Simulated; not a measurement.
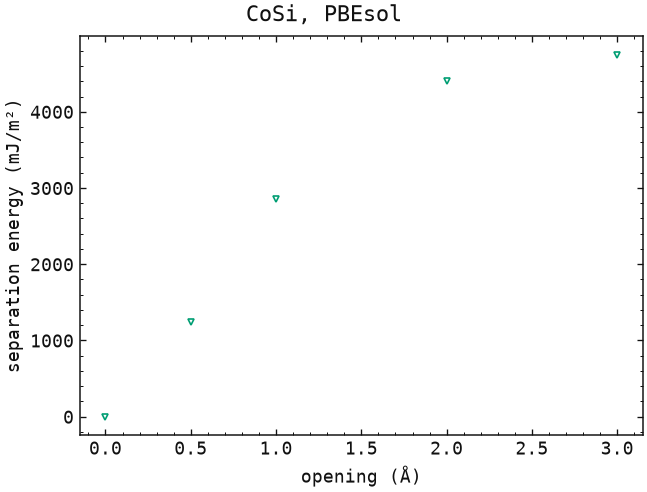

The figure shows the separation energy against opening for CoSi, space group P2_13 (No. 198).

The given structure:
```
CELL_PARAMETERS angstrom
0.00000 -4.38583 0.00000
0.00000 0.00000 -4.38583
8.77165 0.00000 0.00000
ATOMIC_POSITIONS crystal
Co 0.85436 0.85436 0.82282
Co 0.85436 0.85436 0.32282
Co 0.14564 0.35436 0.92718
Co 0.14564 0.35436 0.42718
Co 0.64564 0.14564 0.07282
Co 0.64564 0.14564 0.57282
Co 0.35436 0.64564 0.17718
Co 0.35436 0.64564 0.67718
Si 0.15667 0.15667 0.17166
Si 0.15667 0.15667 0.67166
Si 0.84333 0.65667 0.07834
Si 0.84333 0.65667 0.57834
Si 0.34333 0.84333 0.92166
Si 0.34333 0.84333 0.42166
Si 0.65667 0.34333 0.82834
Si 0.65667 0.34333 0.32834
```

How it was computed, with an electronic-structure code: rigid opening of a crystal across a plane by lengthening cell vector c along the normal, one cut a cell, unrelaxed, by plane-wave density functional theory with PAW datasets, free energies less that of the undisturbed cell; scalar-relativistic. Level: PBEsol, no spin polarisation.

wave cutoff 420 eV; k mesh 9×9×5; occupations Gaussian; smearing width 0.15 eV; k shift (0, 0, 0) (mesh steps); start relaxed; height of the cut 0 (fraction of cell vector c).

From this curve and the settings, what does the calculation give for the traction at the same points?

The traction goes from 0.01 GPa at opening 0.0 Å to 1.39 GPa at 3.0 Å, not monotonically, with a high of 35.31 GPa at 0.5 Å.

```json
{"opening (Å)": "0.0", "traction (GPa)": "0.01"}
{"opening (Å)": "0.5", "traction (GPa)": "35.31"}
{"opening (Å)": "1.0", "traction (GPa)": "26.99"}
{"opening (Å)": "2.0", "traction (GPa)": "6.85"}
{"opening (Å)": "3.0", "traction (GPa)": "1.39"}
```

Caveats: no spin polarisation, a magnetic state may lie lower.

Time and hardware: 5 of the runs behind this (PBEsol single point; inputs of 16 atoms) took 2.1 to 3.4 min of wall time each (median 2.6 min), on 2 threads of Arm Neoverse V2. Launch command: `dft run input.yaml --threads 2 --pin off --max-ram 5120MiB --backend cpu --events-out ev --progress --plain --runs-dir out`. The hosts were shared, so the times are rough. The program was a development build.
